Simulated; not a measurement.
**Single-point calculation, with input and output: Ga$_{16}$HN$_{16}$F (part 2 of 3)**

Continued. System: Ga$_{16}$HN$_{16}$F (slab, 34 atoms in the cell). Method: DFT PBE+D3(BJ), scalar-relativistic, plane waves, PAW, no spin polarisation; cutoff 420 eV, 3×3×1 k-mesh, Gaussian smearing of 0.05 eV. The structure derives from an entry of the Crystallography Open Database. It belongs to a series of runs on one base structure; here: the whole at its places in the relaxed adsorbed structure.

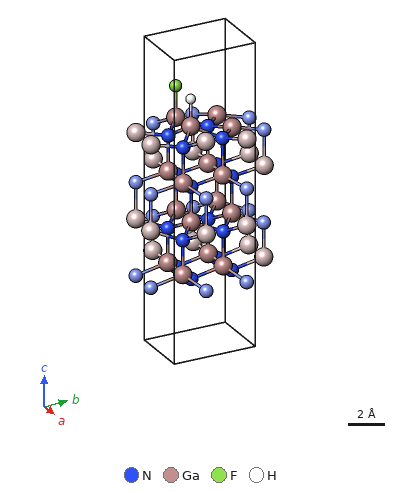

Fig. 1: The structure (ball-and-stick view of the cell of the calculation, with the vacuum cut short, seen slightly off an axis; neighbours outside the cell are drawn fainter). An atom can appear more than once, as a periodic image.

**The program's output, continued**
```
SCF iter   1: F=—  HF=-67507.515786 eV  |F-HF|=—  |Δ(HF+E_count)|=         —  Δρ=7.96e-3  dr2=8.20e-1  ethr=1.77e-3  p=0.392 e·Å  D=7.42e-2 V/Å  ΔV_dip=-2.00 eV  dr2_dipole=3.20e-1  V_vac-E_F(+/−)=5.45/7.45 eV  ⟨swp⟩=6.8  Hψ=3700  notcnv=0  defer=126
efield: sawtooth ramp at fractional position 0.9677 (placed from the atoms, in the widest stretch of the axis that holds none; the zero of the levels goes with the place), width 0.0400; the density the first Hamiltonian is built on has a dipole p = 0.392 e·Å; the dipole correction subtracts the counter field D = 7.42e-2 V/Å, which shifts the + side's vacuum level by -2.00 eV against the − side's; the planar-averaged density in the ramp window peaks in size at 1.2e-5 e/Å³
preconditioner: auto → LDOS  [metal: Δε(μ)=0.044 eV  Ē_g=15.874 eV  σ=0.050 eV  W_gap=0.41  n_scr=174 (ndim 8)  ℏωp=20.7 eV  f_vac=0.565  D(μ)=22.43/eV (n_scr^D=136)  β→1.0]
SCF iter   2: F=—  HF=-67509.249116 eV  |F-HF|=—  |Δ(HF+E_count)|=    1.73e0  Δρ=3.71e-2  dr2=1.51e2  ethr=2.77e-4  p=0.926 e·Å  D=1.75e-1 V/Å  ΔV_dip=-4.73 eV  dr2_dipole=8.05e1  V_vac-E_F(+/−)=3.05/7.79 eV  ⟨swp⟩=3.8  Hψ=1686  notcnv=0  defer=141  recentre
SCF iter   3: F=—  HF=-67507.517456 eV  |F-HF|=—  |Δ(HF+E_count)|=    1.73e0  Δρ=5.93e-3  dr2=6.69e-1  ethr=2.77e-4  p=0.401 e·Å  D=7.59e-2 V/Å  ΔV_dip=-2.05 eV  dr2_dipole=2.94e-1  V_vac-E_F(+/−)=5.43/7.48 eV  ⟨swp⟩=3.0  Hψ=1659  notcnv=0  defer=128
SCF iter   4: F=—  HF=-67507.486771 eV  |F-HF|=—  |Δ(HF+E_count)|=   3.07e-2  Δρ=4.12e-3  dr2=4.99e-1  ethr=2.26e-4  p=0.418 e·Å  D=7.92e-2 V/Å  ΔV_dip=-2.14 eV  dr2_dipole=2.50e-1  V_vac-E_F(+/−)=5.38/7.52 eV  ⟨swp⟩=1.0  Hψ=1050  notcnv=0  defer=128
SCF iter   5: F=—  HF=-67507.456589 eV  |F-HF|=—  |Δ(HF+E_count)|=   3.02e-2  Δρ=1.94e-3  dr2=3.39e-1  ethr=1.68e-4  p=0.450 e·Å  D=8.53e-2 V/Å  ΔV_dip=-2.30 eV  dr2_dipole=1.81e-1  V_vac-E_F(+/−)=5.29/7.60 eV  ⟨swp⟩=2.0  Hψ=775  notcnv=0  defer=128
SCF iter   6: F=—  HF=-67507.443592 eV  |F-HF|=—  |Δ(HF+E_count)|=   1.30e-2  Δρ=2.20e-3  dr2=2.57e-1  ethr=1.15e-4  p=0.468 e·Å  D=8.87e-2 V/Å  ΔV_dip=-2.39 eV  dr2_dipole=1.39e-1  V_vac-E_F(+/−)=5.22/7.61 eV  ⟨swp⟩=1.6  Hψ=768  notcnv=0  defer=128
SCF iter   7: F=—  HF=-67507.436971 eV  |F-HF|=—  |Δ(HF+E_count)|=   6.62e-3  Δρ=1.75e-3  dr2=2.26e-1  ethr=8.67e-5  p=0.482 e·Å  D=9.12e-2 V/Å  ΔV_dip=-2.46 eV  dr2_dipole=1.19e-1  V_vac-E_F(+/−)=5.16/7.62 eV  ⟨swp⟩=2.0  Hψ=778  notcnv=0  defer=128
SCF iter   8: F=—  HF=-67507.447437 eV  |F-HF|=—  |Δ(HF+E_count)|=   1.05e-2  Δρ=1.84e-3  dr2=2.83e-1  ethr=7.64e-5  p=0.463 e·Å  D=8.76e-2 V/Å  ΔV_dip=-2.36 eV  dr2_dipole=1.52e-1  V_vac-E_F(+/−)=5.25/7.61 eV  ⟨swp⟩=1.8  Hψ=1159  notcnv=0  defer=144
SCF iter   9: F=—  HF=-67507.444515 eV  |F-HF|=—  |Δ(HF+E_count)|=   2.92e-3  Δρ=1.74e-3  dr2=2.71e-1  ethr=7.64e-5  p=0.470 e·Å  D=8.89e-2 V/Å  ΔV_dip=-2.40 eV  dr2_dipole=1.43e-1  V_vac-E_F(+/−)=5.23/7.63 eV  ⟨swp⟩=2.0  Hψ=884  notcnv=0  defer=144
SCF iter  10: F=—  HF=-67507.433605 eV  |F-HF|=—  |Δ(HF+E_count)|=   1.09e-2  Δρ=1.59e-3  dr2=2.11e-1  ethr=7.64e-5  p=0.489 e·Å  D=9.25e-2 V/Å  ΔV_dip=-2.50 eV  dr2_dipole=1.11e-1  V_vac-E_F(+/−)=5.14/7.64 eV  ⟨swp⟩=1.6  Hψ=784  notcnv=0  defer=144
SCF iter  11: F=—  HF=-67507.419831 eV  |F-HF|=—  |Δ(HF+E_count)|=   1.38e-2  Δρ=1.46e-3  dr2=1.32e-1  ethr=7.15e-5  p=0.520 e·Å  D=9.85e-2 V/Å  ΔV_dip=-2.66 eV  dr2_dipole=6.22e-2  V_vac-E_F(+/−)=4.99/7.65 eV  ⟨swp⟩=2.4  Hψ=891  notcnv=0  defer=144
SCF iter  12: F=—  HF=-67507.403868 eV  |F-HF|=—  |Δ(HF+E_count)|=   1.60e-2  Δρ=1.17e-3  dr2=3.07e-2  ethr=4.47e-5  p=0.606 e·Å  D=1.15e-1 V/Å  ΔV_dip=-3.10 eV  dr2_dipole=3.53e-4  V_vac-E_F(+/−)=4.63/7.72 eV  ⟨swp⟩=2.6  Hψ=1135  notcnv=0  defer=144
SCF iter  13: F=—  HF=-67507.402546 eV  |F-HF|=—  |Δ(HF+E_count)|=   1.32e-3  Δρ=9.09e-4  dr2=2.41e-2  ethr=1.04e-5  p=0.597 e·Å  D=1.13e-1 V/Å  ΔV_dip=-3.05 eV  dr2_dipole=3.52e-3  V_vac-E_F(+/−)=4.66/7.72 eV  ⟨swp⟩=2.0  Hψ=1183  notcnv=0  defer=144
SCF iter  14: F=—  HF=-67507.400543 eV  |F-HF|=—  |Δ(HF+E_count)|=   2.00e-3  Δρ=5.52e-4  dr2=8.97e-3  ethr=8.16e-6  p=0.614 e·Å  D=1.16e-1 V/Å  ΔV_dip=-3.14 eV  dr2_dipole=7.84e-5  V_vac-E_F(+/−)=4.58/7.72 eV  ⟨swp⟩=2.0  Hψ=909  notcnv=0  defer=144
SCF iter  15: F=—  HF=-67507.399593 eV  |F-HF|=—  |Δ(HF+E_count)|=   9.50e-4  Δρ=3.09e-4  dr2=3.55e-3  ethr=3.03e-6  p=0.606 e·Å  D=1.15e-1 V/Å  ΔV_dip=-3.10 eV  dr2_dipole=6.35e-4  V_vac-E_F(+/−)=4.61/7.71 eV  ⟨swp⟩=2.0  Hψ=1054  notcnv=0  defer=144
SCF iter  16: F=—  HF=-67507.399295 eV  |F-HF|=—  |Δ(HF+E_count)|=   2.99e-4  Δρ=1.56e-4  dr2=6.34e-4  ethr=1.20e-6  p=0.607 e·Å  D=1.15e-1 V/Å  ΔV_dip=-3.10 eV  dr2_dipole=1.61e-4  V_vac-E_F(+/−)=4.61/7.71 eV  ⟨swp⟩=2.2  Hψ=971  notcnv=0  defer=144
SCF iter  17: F=—  HF=-67507.399326 eV  |F-HF|=—  |Δ(HF+E_count)|=   3.16e-5  Δρ=1.09e-4  dr2=1.38e-4  ethr=2.14e-7  p=0.611 e·Å  D=1.16e-1 V/Å  ΔV_dip=-3.12 eV  dr2_dipole=7.33e-6  V_vac-E_F(+/−)=4.59/7.71 eV  ⟨swp⟩=2.4  Hψ=1511  notcnv=0  defer=144
SCF iter  18: F=—  HF=-67507.399339 eV  |F-HF|=—  |Δ(HF+E_count)|=   1.31e-5  Δρ=7.27e-5  dr2=7.37e-5  ethr=4.66e-8  p=0.610 e·Å  D=1.15e-1 V/Å  ΔV_dip=-3.12 eV  dr2_dipole=6.81e-9  V_vac-E_F(+/−)=4.59/7.71 eV  ⟨swp⟩=2.2  Hψ=1504  notcnv=0  defer=144
SCF iter  19: F=—  HF=-67507.399439 eV  |F-HF|=—  |Δ(HF+E_count)|=   9.95e-5  Δρ=5.11e-5  dr2=3.95e-5  ethr=2.49e-8  p=0.609 e·Å  D=1.15e-1 V/Å  ΔV_dip=-3.11 eV  dr2_dipole=1.41e-6  V_vac-E_F(+/−)=4.59/7.71 eV  ⟨swp⟩=2.0  Hψ=1518  notcnv=0  defer=144
SCF iter  20: F=—  HF=-67507.399439 eV  |F-HF|=—  |Δ(HF+E_count)|=   4.22e-7  Δρ=3.83e-5  dr2=1.59e-5  ethr=1.33e-8  p=0.609 e·Å  D=1.15e-1 V/Å  ΔV_dip=-3.11 eV  dr2_dipole=8.28e-9  V_vac-E_F(+/−)=4.59/7.70 eV  ⟨swp⟩=2.0  Hψ=969  notcnv=0  defer=144
SCF iter  21: F=—  HF=-67507.399440 eV  |F-HF|=—  |Δ(HF+E_count)|=   9.15e-7  Δρ=2.53e-5  dr2=5.72e-6  ethr=5.38e-9  p=0.609 e·Å  D=1.15e-1 V/Å  ΔV_dip=-3.11 eV  dr2_dipole=6.63e-11  V_vac-E_F(+/−)=4.59/7.70 eV  ⟨swp⟩=2.0  Hψ=1015  notcnv=0  defer=144
SCF iter  22: F=—  HF=-67507.399442 eV  |F-HF|=—  |Δ(HF+E_count)|=   1.67e-6  Δρ=1.39e-5  dr2=2.18e-6  ethr=1.93e-9  p=0.608 e·Å  D=1.15e-1 V/Å  ΔV_dip=-3.11 eV  dr2_dipole=1.50e-7  V_vac-E_F(+/−)=4.59/7.70 eV  ⟨swp⟩=2.0  Hψ=1037  notcnv=0  defer=144
SCF iter  23: F=—  HF=-67507.399444 eV  |F-HF|=—  |Δ(HF+E_count)|=   1.79e-6  Δρ=8.54e-6  dr2=7.96e-7  ethr=7.38e-10  p=0.609 e·Å  D=1.15e-1 V/Å  ΔV_dip=-3.11 eV  dr2_dipole=1.27e-8  V_vac-E_F(+/−)=4.59/7.70 eV  ⟨swp⟩=2.0  Hψ=1219  notcnv=0  defer=144
SCF iter  24: F=—  HF=-67507.399444 eV  |F-HF|=—  |Δ(HF+E_count)|=   2.89e-7  Δρ=5.28e-6  dr2=3.50e-7  ethr=2.69e-10  p=0.609 e·Å  D=1.15e-1 V/Å  ΔV_dip=-3.11 eV  dr2_dipole=4.30e-9  V_vac-E_F(+/−)=4.59/7.70 eV  ⟨swp⟩=2.0  Hψ=1457  notcnv=0  defer=144
SCF iter  25: F=—  HF=-67507.399444 eV  |F-HF|=—  |Δ(HF+E_count)|=   9.75e-8  Δρ=3.82e-6  dr2=1.94e-7  ethr=1.18e-10  p=0.609 e·Å  D=1.15e-1 V/Å  ΔV_dip=-3.11 eV  dr2_dipole=3.21e-11  V_vac-E_F(+/−)=4.59/7.70 eV  ⟨swp⟩=2.4  Hψ=1499  notcnv=0  defer=144
SCF iter  26: F=—  HF=-67507.399444 eV  |F-HF|=—  |Δ(HF+E_count)|=   1.85e-7  Δρ=3.00e-6  dr2=1.20e-7  ethr=6.57e-11  p=0.609 e·Å  D=1.15e-1 V/Å  ΔV_dip=-3.11 eV  dr2_dipole=2.34e-9  V_vac-E_F(+/−)=4.59/7.70 eV  ⟨swp⟩=2.0  Hψ=1505  notcnv=0  defer=144
SCF iter  27: F=-67507.399444 eV  HF=-67507.399444 eV  |F-HF|=9.21e-8  |Δ(HF+E_count)|=   6.92e-8  Δρ=1.91e-6  dr2=6.14e-8  ethr=3.38e-11  p=0.609 e·Å  D=1.15e-1 V/Å  ΔV_dip=-3.11 eV  dr2_dipole=3.90e-10  V_vac-E_F(+/−)=4.59/7.70 eV  ⟨swp⟩=20.8  Hψ=5163  notcnv=0
SCF 1 converged in 27 iterations: F = -67507.399444 eV  dr2 = 6.14e-8
  greatest PAW one-centre occupation: 0.996 electrons in one spin orbital (limit 2), on the Ga atom at site 28 (counted from 0), in its partial waves of l = 2
SCF converged after 27 iterations
Free energy (F): -67507.399444 eV
Harris-Foulkes:  -67507.399444 eV  (|F-HF|=9.21e-8)
Internal energy: -67507.349887 eV  (E = F + TS)
E sigma→0 (E₀):  -67507.374666 eV
Entropy (-TS):   -0.049557 eV (-1.458 meV/atom)
Fermi energy:    0.685474 eV
Dipole field:    D = 0.115260 V/Å  (p = 0.608778 e·Å, saw-weighted, corrected)
Work function:   Φ+ = 4.5912 eV   Φ− = 7.7034 eV
Levels:          The Fermi level and band energies are counted from a zero that moves with the ramp; work functions are not
--- Per-component energies (eV) ---
  E_band       = -3132.038133
  E_kinetic    = 4146.228376
  E_local      = -404723.726173  (includes V_loc(G=0)·N_el)
  E_nonlocal   = 7661.618720
  E_hartree    = 199528.850884
  E_xc         = -2140.044097
  E_vxc        = -2246.290623  (∫ρ·V_xc dr)
  E_paw        = -34116.303490  (= ΣΔE_a)
  E_vpaw       = -7049.296413  (= ΣTr[D̂ρ^β])
  E_aug_tail   = 0.001072  (compensation charges beyond the density's cutoff)
  E_efield     = 0.035084  (sawtooth field / dipole correction)
  E_vefield    = 21.769017  (∫n·V_field dr)
  E_ewald      = 162142.518350
  E_disp       = -6.528613  (pairwise vdW)
  E_smearing   = -0.049557  (= −TS)
  E_closure    = -0.000000  (closes the sum)
  Σ components = -67507.399444   (vs F -67507.399444, Δ=0.00e0)
--- Forces (eV/Å), atoms counted from 1 ---
  atom   1  N     -0.00003143     0.00815080     1.36584794
  atom   2  N      0.00143895    -0.00834783     1.36473533
  atom   3  N      0.00000294     0.00582747     1.36653292
  atom   4  N     -0.00144826    -0.00832591     1.36476556
  atom   5  Ga    -0.00043617    -0.00376958    -2.35337804
  atom   6  Ga     0.00003707     0.00414712    -2.41231459
  atom   7  Ga     0.00050372    -0.00376702    -2.35350385
  atom   8  Ga     0.00003573     0.00481873    -2.39657209
  atom   9  N     -0.00365681    -0.02973304     1.97394409
  atom  10  N      0.00012242     0.02805263     2.10283123
  atom  11  N      0.00393876    -0.02969965     1.97419749
  atom  12  N      0.00015913     0.03240287     2.06727849
  atom  13  Ga     0.00069397    -0.10985649    -1.03331395
  atom  14  Ga    -0.02844714     0.09321983    -0.98081826
  atom  15  Ga     0.00019108    -0.07663152    -1.07221396
  atom  16  Ga     0.02958215     0.09297802    -0.98071434
  atom  17  N     -0.00012554     0.00176386     0.00716044
  atom  18  N      0.00091561    -0.00001606     0.00399089
  atom  19  N      0.00005595    -0.00159470     0.00163149
  atom  20  N     -0.00141012    -0.00000588     0.00361325
  atom  21  Ga    -0.00065512     0.00244291    -0.00129796
  atom  22  Ga    -0.00015312    -0.00139895    -0.00608110
  atom  23  Ga     0.00032811     0.00199015    -0.00141520
  atom  24  Ga    -0.00030165    -0.00230133     0.00036392
  atom  25  N      0.00232673     0.00350761    -0.00100591
  atom  26  N     -0.00011210     0.00086732    -0.00661825
  atom  27  N     -0.00266607     0.00315300    -0.00098044
  atom  28  N     -0.00009527    -0.00190733     0.00500396
  atom  29  Ga    -0.00015550    -0.00910780     0.00379559
  atom  30  Ga    -0.00292998    -0.00145259    -0.00024321
  atom  31  Ga    -0.00079138     0.00936245    -0.00260071
  atom  32  Ga     0.00230240    -0.00185205     0.00000270
  atom  33  F      0.00127594    -0.00421394     0.00437343
  atom  34  H     -0.00049484     0.00129981    -0.00690227
  max |Σ_I F_I| component: 9.46e-5 eV/Å
--- Band table (eV; the first three rows and the last of 5) ---
  k-point 0: bands = ["-23.0809", "-17.6133", "-17.1012", "-17.0066", "-16.8999", "-16.8579", "-16.4975", "-16.4772", "-16.4756", "-15.8484", "-15.8159", "-15.8097", "-15.7790", "-15.7357", "-15.6960", "-15.6386", "-15.5719", "-15.4279", "-15.3942", "-15.2385", "-15.2101", "-15.1899", "-15.1263", "-15.0859", "-15.0672", "-15.0295", "-15.0033", "-14.9961", "-14.9382", "-14.9216", "-14.8975", "-14.8962", "-14.8934", "-14.8860", "-14.8651", "-14.8361", "-14.8292", "-14.8149", "-14.7997", "-14.7766",
      "-14.7521", "-14.7282", "-14.7094", "-14.7024", "-14.6632", "-14.6619", "-14.3825", "-14.0415", "-14.0227", "-14.0029", "-13.9332", "-13.9242", "-13.8717", "-13.8515", "-13.8510", "-13.8185", "-13.8083", "-13.7899", "-13.7672", "-13.7424", "-13.7119", "-13.6995", "-13.6490", "-13.6329", "-13.6200", "-13.6121", "-13.5358", "-13.4520", "-13.4517", "-13.4513", "-13.4055", "-13.1015", "-13.0746", "-13.0350", "-12.7936", "-12.7852", "-12.7764", "-12.4501", "-12.4500", "-12.3421",
      "-12.3402", "-12.3381", "-12.3176", "-12.3162", "-12.3141", "-12.2103", "-12.2101", "-12.1619", "-12.1601", "-12.1583", "-11.7196", "-11.7097", "-11.6998", "-11.5896", "-10.4373", "-10.4368", "-10.4363", "-8.5626", "-8.4840", "-8.3125", "-7.8502", "-7.8202", "-7.7319", "-7.4168", "-6.5472", "-6.5426", "-6.5406", "-5.7104", "-5.1253", "-5.0111", "-4.9936", "-4.8906", "-4.7054", "-4.6928", "-4.3806", "-4.3418", "-4.2836", "-4.1444", "-3.9264", "-3.8778",
      "-3.6414", "-3.4424", "-3.3966", "-3.3895", "-3.2404", "-3.2281", "-3.1619", "-2.6297", "-2.5380", "-2.4878", "-2.1446", "-2.1418", "-2.1406", "-2.1261", "-2.1155", "-2.1044", "-2.0011", "-1.9854", "-0.7487", "-0.7483", "-0.2708", "-0.2704", "-0.2699", "-0.2144", "0.5461", "0.5469", "0.5490", "0.7738", "1.0533", "1.0533", "1.5822", "2.1262", "2.4516", "2.8014", "2.8270", "3.0105", "3.3011", "3.4124", "3.7167", "3.7630",
      "4.1678", "4.3334", "4.3503", "4.6946", "5.0912", "5.2309", "5.2398", "5.3677", "5.5985", "6.0167", "6.0177", "6.1010", "6.1594", "6.4289", "6.7423", "6.9098", "7.1607", "7.2835", "7.3696", "7.4466", "7.5498", "7.6744"]
  k-point 1: bands = ["-23.0808", "-17.4594", "-17.0921", "-17.0231", "-16.8655", "-16.8019", "-16.5645", "-16.4865", "-16.4661", "-15.8457", "-15.8167", "-15.8057", "-15.7790", "-15.7418", "-15.6919", "-15.6006", "-15.4905", "-15.3980", "-15.3740", "-15.2685", "-15.2290", "-15.1798", "-15.1359", "-15.0498", "-15.0381", "-15.0147", "-14.9982", "-14.9866", "-14.9504", "-14.9380", "-14.9151", "-14.9086", "-14.8941", "-14.8815", "-14.8756", "-14.8594", "-14.8423", "-14.8143", "-14.8094", "-14.7893",
      "-14.7827", "-14.7370", "-14.7279", "-14.7157", "-14.6640", "-14.6622", "-14.3989", "-14.2383", "-14.0458", "-14.0274", "-13.9650", "-13.9013", "-13.8717", "-13.8660", "-13.8592", "-13.8320", "-13.8148", "-13.7973", "-13.7927", "-13.7795", "-13.7351", "-13.7249", "-13.6894", "-13.6495", "-13.6449", "-13.6035", "-13.5898", "-13.4747", "-13.4590", "-13.4358", "-13.4352", "-13.2597", "-13.0726", "-13.0527", "-12.9213", "-12.7478", "-12.7414", "-12.4061", "-12.3957", "-12.3458",
      "-12.3452", "-12.3349", "-12.3173", "-12.3030", "-12.3025", "-12.2399", "-12.2105", "-12.2003", "-12.1963", "-12.1883", "-12.0657", "-11.7427", "-11.7274", "-11.3888", "-10.8222", "-10.3940", "-10.3936", "-8.1387", "-7.8301", "-7.5804", "-7.4163", "-7.3149", "-7.0204", "-6.7786", "-6.2107", "-6.2045", "-6.0135", "-5.6212", "-5.4808", "-5.4312", "-5.0064", "-4.8079", "-4.7932", "-4.5786", "-4.4866", "-4.4669", "-4.3706", "-4.1952", "-4.1584", "-4.0401",
      "-3.9560", "-3.8133", "-3.7717", "-3.6855", "-3.2966", "-3.2943", "-3.2025", "-3.1848", "-2.9621", "-2.9568", "-2.9140", "-2.8524", "-2.6604", "-2.3555", "-2.0984", "-1.9579", "-1.9445", "-1.8702", "-1.8281", "-1.1403", "-1.1384", "-1.1362", "-0.4456", "0.0296", "0.3514", "0.5287", "0.6546", "0.6553", "0.6869", "1.2511", "1.9485", "2.7288", "3.0339", "3.4850", "3.7877", "3.8589", "4.0627", "4.1581", "4.4027", "4.6970",
      "4.7594", "4.9037", "5.1659", "5.3189", "5.5882", "5.5921", "5.7127", "5.9223", "6.0226", "6.1195", "6.2339", "6.3518", "6.3793", "6.4683", "6.6734", "6.7033", "6.9429", "7.1336", "7.1885", "7.2473", "7.2886", "7.6090"]
```

The PBE+D3(BJ) single point behind this (34 atoms in its input) took 29 s (wall time) on 4 threads of Intel Xeon 6975P-C (Granite Rapids), with a peak memory of 3.3 GiB. The command was `dft run input.yaml --threads 4 --pin off --max-ram 10240MiB --backend cpu --events-out ev --progress --plain --runs-dir out`. The host was shared, and the program was a development build.
